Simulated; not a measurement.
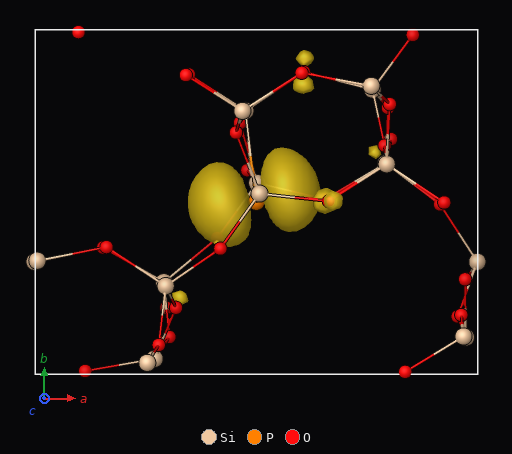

The picture shows: P on an oxygen site in SiO2 (48-site supercell, relaxed). Density of the Kohn–Sham states between −0.77 and −0.68 eV from the Fermi level (set midway between the highest filled and lowest empty level), scaled to one electron: yellow surface at 0.04 1/Å³, in the supercell (defect at the centre) seen along the c axis.

Host space group Ima2; k mesh 1×2×1, Gaussian smearing of 0.05 eV; spin-polarised. The whole host distorts in the relaxation (its database cell isn't a minimum at this level), so more than the defect changes. The P atom has relaxed 1.2 Å away from where it was put; distances are from its end position. Periodic copies of the defect are only 8.0 Å apart, so its states may overlap. The defect started at one place with small seeded moments; other sites and spin states weren't tried.

Method: DFT PBE, scalar-relativistic, plane waves, PAW.

Core electrons are frozen (PAW), so the fields are smoothed inside the atomic spheres.

Is this a localised defect state, and where does it sit?

Answer. The state is localised: over 95 % of it stands above the even share that like atoms far from the site hold, and about 80 % lies on the three atoms within 2.6 Å of the site, out of 48. The largest shares are on the P atom at the site (75 %). Shares are sums over atomic cells sized by the Bader volumes. Projected on a minimal set of atomic orbitals, a measure other than the cells, its character is P 3p (80 %) and O 2p (15 %). The window holds 1 spin-orbital, filled, all of one spin. The perfect supercell's gap on this k mesh is 5.7 eV (semilocal functionals narrow gaps, and a coarse mesh can miss the band edges).

Run times: 28 s (state densities), 8.9 s (perfect supercell) and 6.2 min (neutral defect), on 4 threads of Intel(R) Xeon(R) Processor @ 2.50GHz (Skylake/Cascade Lake) (shared host).
